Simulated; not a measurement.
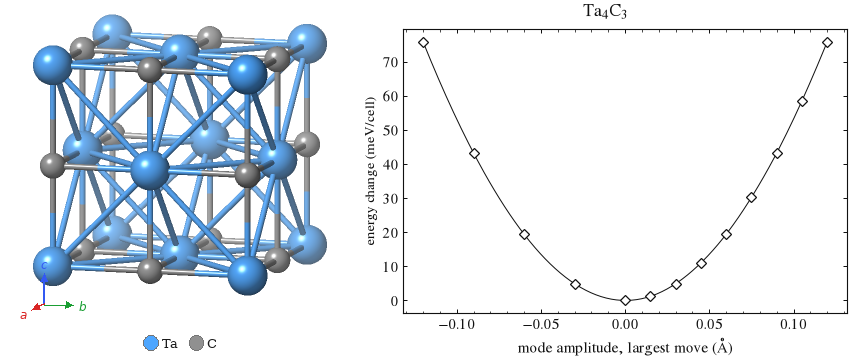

Plotted: energy change against mode amplitude for Ta₄C₃, space group Pm-3m (No. 221). The cell is drawn beside the plot.

Starting cell:
```yaml
crystal:
  lattice:
    - [4.40260, 0.00000, 0.00000]
    - [0.00000, 4.40260, 0.00000]
    - [0.00000, 0.00000, 4.40260]
  atoms:
    - { symbol: Ta, position: [0.00000, 0.50000, 0.50000] }
    - { symbol: Ta, position: [0.50000, 0.00000, 0.50000] }
    - { symbol: Ta, position: [0.50000, 0.50000, 0.00000] }
    - { symbol: Ta, position: [0.00000, 0.00000, 0.00000] }
    - { symbol: C, position: [0.50000, 0.00000, 0.00000] }
    - { symbol: C, position: [0.00000, 0.50000, 0.00000] }
    - { symbol: C, position: [0.00000, 0.00000, 0.50000] }
```

Displacement pattern for amplitude 1 (x, y, z for each atom, in the order of the cell):
```tsv
atom	x	y	z
Ta1	-1.00	0.00	0.00
Ta2	0.26	0.00	0.00
Ta3	0.26	0.00	0.00
Ta4	0.43	0.00	0.00
C5	0.19	0.00	0.00
C6	0.23	0.00	0.00
C7	0.23	0.00	0.00
```

Computed with an electronic-structure code: a normal mode of the cell frozen into a crystal at growing amplitude, by plane-wave density functional theory with PAW datasets, free energies less that of the undisturbed cell, pressure positive in compression; scalar-relativistic. Level: PBEsol, no spin polarisation.

wave cutoff 420 eV; k mesh 10×10×10; occupations Gaussian; smearing width 0.15 eV; k shift (0, 0, 0) (mesh steps); start relaxed.

The points at mode amplitude −0.09, −0.03, 0.06 and 0.12 follow from computed ones by symmetry.

From this curve and the settings, what does the calculation give for the force along the mode and pressure at the same points?

The force along the mode falls from 1.23 eV/Å at mode amplitude −0.120 Å to −1.23 eV/Å at 0.120 Å, and changes sign near 0.000 Å. The pressure goes from 0.517 GPa at mode amplitude −0.120 Å to 0.517 GPa at 0.120 Å, not monotonically, with a low of 0.042 GPa at 0.000 Å.

```json
{"mode amplitude, largest move (Å)": "-0.120", "force along the mode (eV/Å)": "1.23", "pressure (GPa)": "0.517"}
{"mode amplitude, largest move (Å)": "-0.090", "force along the mode (eV/Å)": "0.94", "pressure (GPa)": "0.309"}
{"mode amplitude, largest move (Å)": "-0.060", "force along the mode (eV/Å)": "0.64", "pressure (GPa)": "0.160"}
{"mode amplitude, largest move (Å)": "-0.030", "force along the mode (eV/Å)": "0.33", "pressure (GPa)": "0.071"}
{"mode amplitude, largest move (Å)": "0.000", "force along the mode (eV/Å)": "0.00", "pressure (GPa)": "0.042"}
{"mode amplitude, largest move (Å)": "0.015", "force along the mode (eV/Å)": "-0.16", "pressure (GPa)": "0.049"}
{"mode amplitude, largest move (Å)": "0.030", "force along the mode (eV/Å)": "-0.33", "pressure (GPa)": "0.071"}
{"mode amplitude, largest move (Å)": "0.045", "force along the mode (eV/Å)": "-0.49", "pressure (GPa)": "0.108"}
{"mode amplitude, largest move (Å)": "0.060", "force along the mode (eV/Å)": "-0.64", "pressure (GPa)": "0.160"}
{"mode amplitude, largest move (Å)": "0.075", "force along the mode (eV/Å)": "-0.80", "pressure (GPa)": "0.227"}
{"mode amplitude, largest move (Å)": "0.090", "force along the mode (eV/Å)": "-0.94", "pressure (GPa)": "0.309"}
{"mode amplitude, largest move (Å)": "0.105", "force along the mode (eV/Å)": "-1.09", "pressure (GPa)": "0.405"}
{"mode amplitude, largest move (Å)": "0.120", "force along the mode (eV/Å)": "-1.23", "pressure (GPa)": "0.517"}
```

Timing: 9 of the runs behind this (PBEsol single point; inputs of 7 atoms) took 7 to 16 s of wall time each (median 10 s), on 2 threads of Intel Xeon Platinum 8259CL (Skylake/Cascade Lake) or virtual AMD Turin (Zen 5). Launch command: `dft run input.yaml --threads 2 --pin off --max-ram 5120MiB --backend cpu --events-out ev --progress --plain --runs-dir out`. The hosts were shared with other jobs. The program was a development build.
